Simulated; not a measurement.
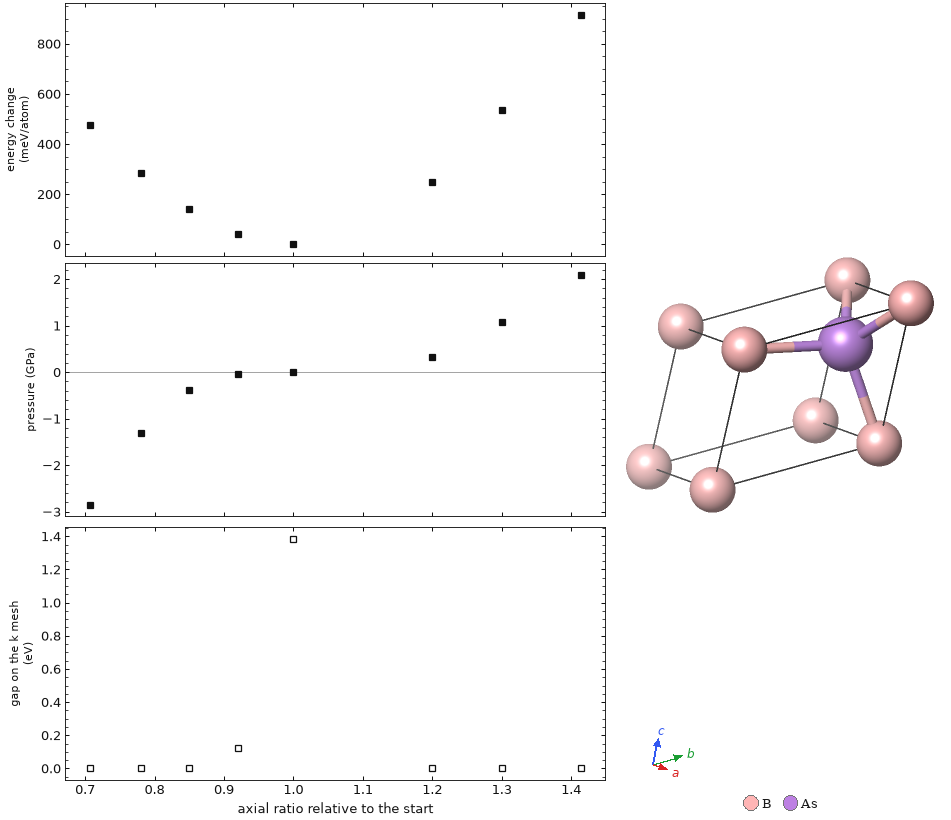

The plot gives the computed energy change, pressure and gap on the k mesh against relative axial ratio for BAs, space group F-43m (No. 216). The cell is drawn beside the plot.

Structure:
```yaml
crystal:
  lattice:
    - [0.00000, 2.39192, 2.39192]
    - [2.39192, 0.00000, 2.39192]
    - [2.39192, 2.39192, 0.00000]
  atoms:
    - { symbol: B, position: [0.00000, 0.00000, 0.00000] }
    - { symbol: As, position: [0.75000, 0.75000, 0.75000] }
```

Calculation: deformation of a crystal at fixed volume, lengths along the axis scaled against those across it, fractional coordinates fixed, by plane-wave density functional theory with PAW datasets, free energies less that of the undisturbed cell, pressure positive in compression; scalar-relativistic. Level: r2SCAN, no spin polarisation.

| setting | value |
| --- | --- |
| wave cutoff | 500 eV |
| k mesh | 12×12×12 |
| occupations | Gaussian |
| smearing width | 0.05 eV |
| k shift | (0, 0, 0) (mesh steps) |
| start | relaxed |
| path | tetragonal |
| axis direction | (0, 0, 1) (Cartesian unit vector) |

Where is the energy change lowest, and are there other minima?

Answer. The lowest computed point is at relative axial ratio 1.000 (0 meV/atom), in a single well.

Read off the course of the pressure.

Answer. It rises from −2.845 GPa at relative axial ratio 0.707 to 2.090 GPa at 1.414, and changes sign near 1.00.

Caveats: gap closes along the scan on a mesh chosen for the insulator.

The computed values:

```tsv
axial ratio relative to the start	energy change (meV/atom)	pressure (GPa)	gap on the k mesh (eV)
0.707	476	-2.845	0.000
0.780	285	-1.316	0.000
0.850	139	-0.379	0.000
0.920	40	-0.044	0.121
1.000	0	0.002	1.385
1.200	247	0.316	0.000
1.300	534	1.068	0.000
1.414	916	2.090	0.000
```

Time and hardware: 8 of the runs behind this (r2SCAN single point; inputs of 2 atoms) took 9.9 to 29 s of wall time each (median 20 s), on one thread of Intel Xeon at 2.5 GHz (Skylake/Cascade Lake). Launch command: `dft run input.yaml --threads 1 --pin off --max-ram 2560MiB --backend cpu --events-out ev --progress --plain --runs-dir out`. The hosts were shared, so the times are rough. The program was a development build.
